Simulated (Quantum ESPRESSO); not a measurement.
## Electronic-structure run of CrB2 (part 2 of 2)

Continued. System: CrB2 (P6/mmm, 3 atoms in the cell). Method: Kohn-Sham DFT of a periodic cell, AM05, PseudoDojo 0.4.1 SR PBE standard, spin-polarised (Quantum ESPRESSO 7.5); cutoff 1278.93 eV, 10×10×9 k-mesh, fermi-dirac of 0.05 eV, collinear spins. The structure derives from an entry of the Crystallography Open Database.

Geometry of the input (Å; fractional positions):
```
2.9700  0.0000  0.0000
-1.4850  2.5721  0.0000
0.0000  0.0000  3.0700
Cr 0.0000  0.0000  0.0000
B  0.6667  0.3333  0.5000
B  0.3333  0.6667  0.5000
```

**Output, continued**
```
        k(   64) = (   0.2000000   0.5773503   0.3224756), wk =   0.0133333
        k(   65) = (   0.2000000   0.5773503   0.4299674), wk =   0.0133333
        k(   66) = (   0.3000000   0.5196152   0.0000000), wk =   0.0066667
        k(   67) = (   0.3000000   0.5196152   0.1074919), wk =   0.0133333
        k(   68) = (   0.3000000   0.5196152   0.2149837), wk =   0.0133333
        k(   69) = (   0.3000000   0.5196152   0.3224756), wk =   0.0133333
        k(   70) = (   0.3000000   0.5196152   0.4299674), wk =   0.0133333

     Dense  grid:    19409 G-vectors     FFT dimensions: (  36,  36,  36)

     WARNING: libxc functional with ID  120 depends
      on external parameters: check the user_guide of
      QE if you need to modify them or to check their
      default values.

     WARNING: libxc functional with ID  135 depends
      on external parameters: check the user_guide of
      QE if you need to modify them or to check their
      default values.
     Generating pointlists ...
     new r_m :   0.3196 (alat units)  1.7940 (a.u.) for type    1
     new r_m :   0.2382 (alat units)  1.3367 (a.u.) for type    2

     Initial potential from superposition of free atoms

     starting charge      19.9981, renormalised to      20.0000
     Starting wfcs are   18 randomized atomic wfcs +    1 random wfcs

     Self-consistent Calculation

     iteration #  1     ecut=    94.00 Ry     beta= 0.30
     Davidson diagonalization with overlap
     ethr =  1.00E-02,  avg # of iterations =  3.5

     total energy              =    -188.77685271 Ry
     estimated scf accuracy    <       2.42347367 Ry

     total magnetization       =     1.11 Bohr mag/cell
     absolute magnetization    =     1.18 Bohr mag/cell

     iteration #  2     ecut=    94.00 Ry     beta= 0.30
     Davidson diagonalization with overlap
     ethr =  1.00E-02,  avg # of iterations =  1.8

     total energy              =    -189.29952600 Ry
     estimated scf accuracy    <       0.75882107 Ry

     total magnetization       =     1.88 Bohr mag/cell
     absolute magnetization    =     2.20 Bohr mag/cell

     iteration #  3     ecut=    94.00 Ry     beta= 0.30
     Davidson diagonalization with overlap
     ethr =  3.79E-03,  avg # of iterations =  1.1

     total energy              =    -189.42334954 Ry
     estimated scf accuracy    <       0.02421761 Ry

     total magnetization       =     1.79 Bohr mag/cell
     absolute magnetization    =     1.92 Bohr mag/cell

     iteration #  4     ecut=    94.00 Ry     beta= 0.30
     Davidson diagonalization with overlap
     ethr =  1.21E-04,  avg # of iterations =  3.1

     total energy              =    -189.42872701 Ry
     estimated scf accuracy    <       0.00752956 Ry

     total magnetization       =     1.69 Bohr mag/cell
     absolute magnetization    =     1.87 Bohr mag/cell

     iteration #  5     ecut=    94.00 Ry     beta= 0.30
     Davidson diagonalization with overlap
     ethr =  3.76E-05,  avg # of iterations =  1.9

     total energy              =    -189.43013357 Ry
     estimated scf accuracy    <       0.00178360 Ry

     total magnetization       =     1.58 Bohr mag/cell
     absolute magnetization    =     1.75 Bohr mag/cell

     iteration #  6     ecut=    94.00 Ry     beta= 0.30
     Davidson diagonalization with overlap
     ethr =  8.92E-06,  avg # of iterations =  2.6

     total energy              =    -189.43087947 Ry
     estimated scf accuracy    <       0.00115005 Ry

     total magnetization       =     1.45 Bohr mag/cell
     absolute magnetization    =     1.60 Bohr mag/cell

     iteration #  7     ecut=    94.00 Ry     beta= 0.30
     Davidson diagonalization with overlap
     ethr =  5.75E-06,  avg # of iterations =  1.2

     total energy              =    -189.43084561 Ry
     estimated scf accuracy    <       0.00050420 Ry

     total magnetization       =     1.39 Bohr mag/cell
     absolute magnetization    =     1.53 Bohr mag/cell

     iteration #  8     ecut=    94.00 Ry     beta= 0.30
     Davidson diagonalization with overlap
     ethr =  2.52E-06,  avg # of iterations =  1.9

     total energy              =    -189.43152909 Ry
     estimated scf accuracy    <       0.00003223 Ry

     total magnetization       =     1.25 Bohr mag/cell
     absolute magnetization    =     1.35 Bohr mag/cell

     iteration #  9     ecut=    94.00 Ry     beta= 0.30
     Davidson diagonalization with overlap
     ethr =  1.61E-07,  avg # of iterations =  2.2

     total energy              =    -189.43165555 Ry
     estimated scf accuracy    <       0.00001946 Ry

     total magnetization       =     1.19 Bohr mag/cell
     absolute magnetization    =     1.27 Bohr mag/cell

     iteration # 10     ecut=    94.00 Ry     beta= 0.30
     Davidson diagonalization with overlap
     ethr =  9.73E-08,  avg # of iterations =  1.0

     total energy              =    -189.43165151 Ry
     estimated scf accuracy    <       0.00000082 Ry

     total magnetization       =     1.20 Bohr mag/cell
     absolute magnetization    =     1.28 Bohr mag/cell

     iteration # 11     ecut=    94.00 Ry     beta= 0.30
     Davidson diagonalization with overlap
     ethr =  4.08E-09,  avg # of iterations =  2.5

     total energy              =    -189.43165933 Ry
     estimated scf accuracy    <       0.00000020 Ry

     total magnetization       =     1.18 Bohr mag/cell
     absolute magnetization    =     1.26 Bohr mag/cell

     iteration # 12     ecut=    94.00 Ry     beta= 0.30
     Davidson diagonalization with overlap
     ethr =  9.82E-10,  avg # of iterations =  1.4

     total energy              =    -189.43165933 Ry
     estimated scf accuracy    <       0.00000011 Ry

     total magnetization       =     1.18 Bohr mag/cell
     absolute magnetization    =     1.26 Bohr mag/cell

     iteration # 13     ecut=    94.00 Ry     beta= 0.30
     Davidson diagonalization with overlap
     ethr =  5.57E-10,  avg # of iterations =  2.0

     total energy              =    -189.43165960 Ry
     estimated scf accuracy    <       0.00000002 Ry

     total magnetization       =     1.19 Bohr mag/cell
     absolute magnetization    =     1.26 Bohr mag/cell

     iteration # 14     ecut=    94.00 Ry     beta= 0.30
     Davidson diagonalization with overlap
     ethr =  9.11E-11,  avg # of iterations =  1.9

     total energy              =    -189.43165964 Ry
     estimated scf accuracy    <          3.1E-09 Ry

     total magnetization       =     1.19 Bohr mag/cell
     absolute magnetization    =     1.26 Bohr mag/cell

     iteration # 15     ecut=    94.00 Ry     beta= 0.30
     Davidson diagonalization with overlap
     ethr =  1.56E-11,  avg # of iterations =  1.5

     total energy              =    -189.43165964 Ry
     estimated scf accuracy    <          1.4E-09 Ry

     total magnetization       =     1.19 Bohr mag/cell
     absolute magnetization    =     1.26 Bohr mag/cell

     iteration # 16     ecut=    94.00 Ry     beta= 0.30
     Davidson diagonalization with overlap
     ethr =  7.23E-12,  avg # of iterations =  1.7

     total energy              =    -189.43165964 Ry
     estimated scf accuracy    <          6.1E-10 Ry

     total magnetization       =     1.19 Bohr mag/cell
     absolute magnetization    =     1.26 Bohr mag/cell

     iteration # 17     ecut=    94.00 Ry     beta= 0.30
     Davidson diagonalization with overlap
     ethr =  3.04E-12,  avg # of iterations =  2.0

     Magnetic moment per site  (integrated on atomic sphere of radius R)
     atom   1 (R=0.320)  charge= 11.7915  magn=  1.1163
     atom   2 (R=0.238)  charge=  1.3224  magn= -0.0116
     atom   3 (R=0.238)  charge=  1.3224  magn= -0.0116

     End of self-consistent calculation

     Number of k-points >= 100: set verbosity='high' to print the bands.

     the Fermi energy is    16.5790 ev

!    total energy              =    -189.43165965 Ry
     estimated scf accuracy    <          9.7E-12 Ry
     smearing contrib. (-TS)   =      -0.00127067 Ry
     internal energy E=F+TS    =    -189.43038898 Ry

     The total energy is F=E-TS. E is the sum of the following terms:
     one-electron contribution =     -66.64033987 Ry
     hartree contribution      =      44.57894390 Ry
     xc contribution           =     -31.00300903 Ry
     ewald contribution        =    -136.36598398 Ry

     total magnetization       =     1.19 Bohr mag/cell
     absolute magnetization    =     1.26 Bohr mag/cell

     convergence has been achieved in  17 iterations

     Forces acting on atoms (cartesian axes, Ry/au):

     atom    1 type  1   force =     0.00000000   -0.00000000    0.00000000
     atom    2 type  2   force =     0.00000000    0.00000000   -0.00000000
     atom    3 type  2   force =     0.00000000   -0.00000000    0.00000000

     Total force =     0.000000     Total SCF correction =     0.000000

     Computing stress (Cartesian axis) and pressure

          total   stress  (Ry/bohr**3)                   (kbar)     P=     -122.93
  -0.00070126   0.00000000   0.00000000         -103.16        0.00        0.00
   0.00000000  -0.00070126   0.00000000            0.00     -103.16        0.00
   0.00000000   0.00000000  -0.00110451            0.00        0.00     -162.48

=------------------------------------------------------------------------------=
   JOB DONE.
=------------------------------------------------------------------------------=
```

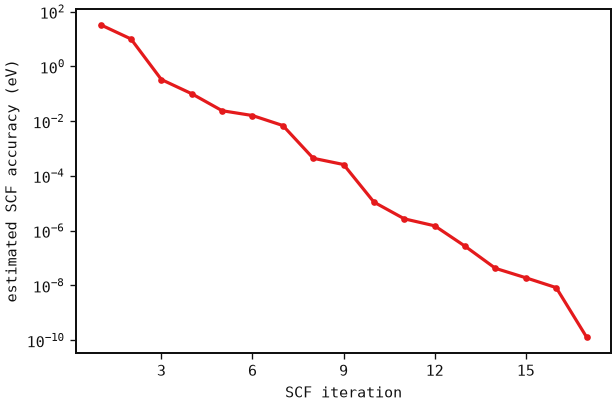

Figure 1. Convergence of the self-consistent field: estimated SCF accuracy against the iteration. The field takes 17 iterations in all.

**Summary**

```json
{"quantity": "outcome", "value": "converged"}
{"quantity": "space group (tolerance 0.01 Å)", "value": "P6/mmm (191)"}
{"quantity": "electrons treated", "value": "20"}
{"quantity": "free energy", "value": "−2577.3490 eV"}
{"quantity": "Fermi energy", "value": "16.579 eV"}
{"quantity": "gap on the k-point mesh", "value": "none (metallic)"}
{"quantity": "net moment of the cell", "value": "1.19 μB"}
{"quantity": "integrated absolute moment", "value": "1.26 μB"}
{"quantity": "pressure", "value": "−12.29 GPa"}
{"quantity": "largest force (length of the vector)", "value": "under 0.001 eV/Å"}
{"quantity": "wall time", "value": "96 s"}
{"quantity": "peak memory", "value": "0.16 GiB"}
```

**Remarks**

Further notes kept with the run: potentials made for another functional. Points of doubt noted for this run: potentials made for another functional. The cell is under a tension of 12.3 GPa at this level, so it is not at its volume of zero pressure.

Hardware: one thread of AMD EPYC 7B13 (Zen 3). The host was shared with other jobs.
